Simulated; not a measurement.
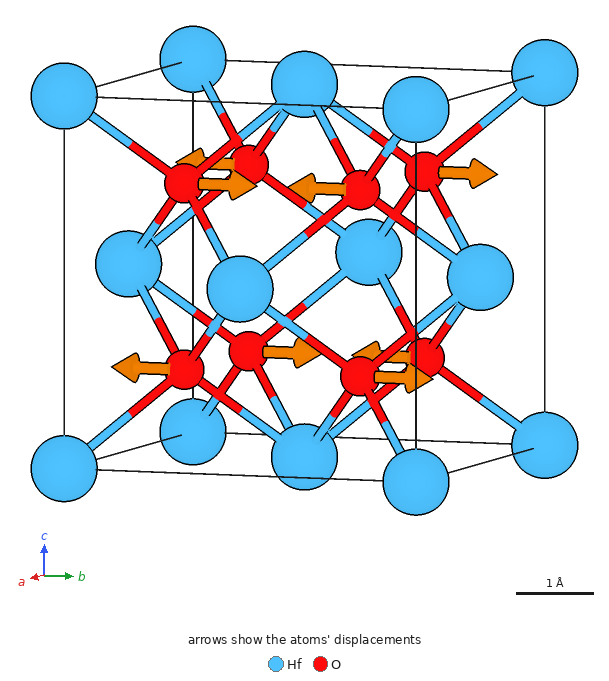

Phonons of solid HfO2 relaxed at 40 GPa, space group Fm-3m (No. 225), at the zone centre. The optical levels lie at 338 (×3), 676 (×3) cm⁻¹. One mode is drawn. The orange arrows are the displacements of the atoms (eigenvector over the root of the mass), of arbitrary overall length and sign. Style: ball-and-stick. Shown: the conventional cell (4 times the calculation's cell), slightly off an axis. Lengths and directions refer to the drawn axes.

Level of theory: DFT PBE, scalar-relativistic, plane waves, PAW. Set-up: plane-wave cutoff 420 eV; k-point mesh 8 × 8 × 8; occupations fixed; target pressure 40 GPa; no spin polarisation.

Frequencies are those without the non-analytic (LO–TO) term.

### Which of these frequencies is the drawn mode's?

The level at 676 cm⁻¹. This is the T₂g mode (triply degenerate; one member of the set is drawn), the highest optical level, Raman-active by symmetry. The Hf atoms stay at rest; atoms of one kind move against one another, with no net shift of their sublattice.

The PBE phonon run behind this took 15 s on one thread of AMD EPYC 9R45 (Zen 5), with a peak memory of 0.63 GiB. Launch command: `dft run input.yaml --threads 1 --pin off --max-ram 3072MiB --backend cpu --events-out ev --progress --plain --runs-dir out`. The host was shared, so the time is rough. The program was a development build.
